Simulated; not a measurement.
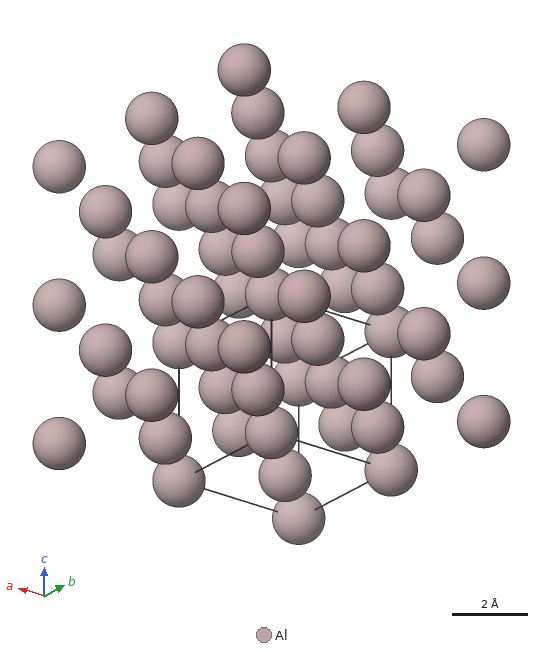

This is crystalline Al (set up in Fm-3m). A spheres-only model of the conventional cell (2 times the calculation's cell), repeated 2 × 2 × 2 with one cell outlined, seen from a free direction. Lengths and directions refer to the drawn axes.

These are results of DFT PBE, scalar-relativistic, plane waves, PAW, not measurements. Set-up: plane-wave cutoff 420 eV; k-point mesh 18 × 18 × 14; occupations gaussian; smearing width 0.1 eV; no spin polarisation.

The variant: Uniaxial strain along c, +4.5 %, is applied. The a and b axes and the atoms are relaxed.

Q: What is the effect?

A: The energy rises by 7.2 meV per atom. The pressure goes from −0.1 to −0.7 GPa. The principal stresses (compression positive) are −2.2 GPa along c and none across it. It is metallic before and after. The drawn cell changes as follows: a = b 4.042 → 3.979 Å (−1.6 %), c 4.042 → 4.223 Å (+4.5 %); the volume changes by +1.3 %. No atom moves by more than 0.005 Å relative to the cell. Near-neighbour distances before and after: Al–Al 2.858 → 2.814 to 2.901 Å. The space group (tolerance 0.01 Å) goes from Fm-3m (No. 225) to I4/mmm (No. 139).

The changed structure in the same view:

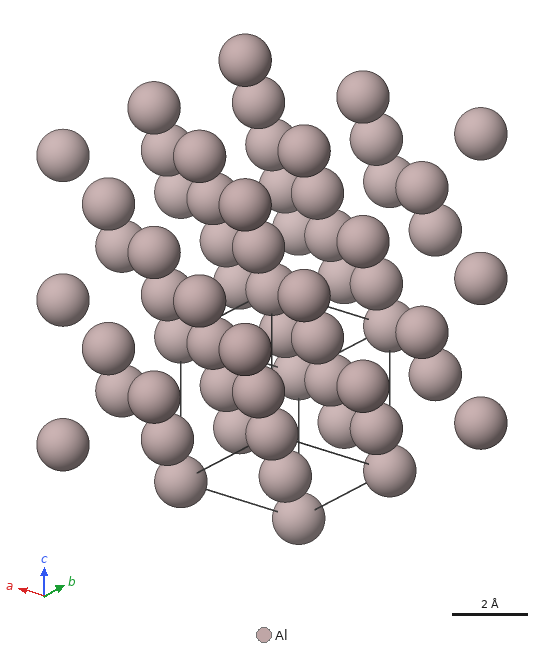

Wall times with 2 atoms in the input, where recorded: PBE single point, 6.2 s on one thread of Arm Neoverse V1; PBE cell relaxation, 12 s on one thread of Intel Xeon 6975P-C (Granite Rapids). Launch command: `dft run input.yaml --threads 1 --pin off --max-ram 2560MiB --backend cpu --events-out ev --progress --plain --runs-dir out`. This isn't a like-for-like benchmark. The hosts were shared, and the program was a development build.
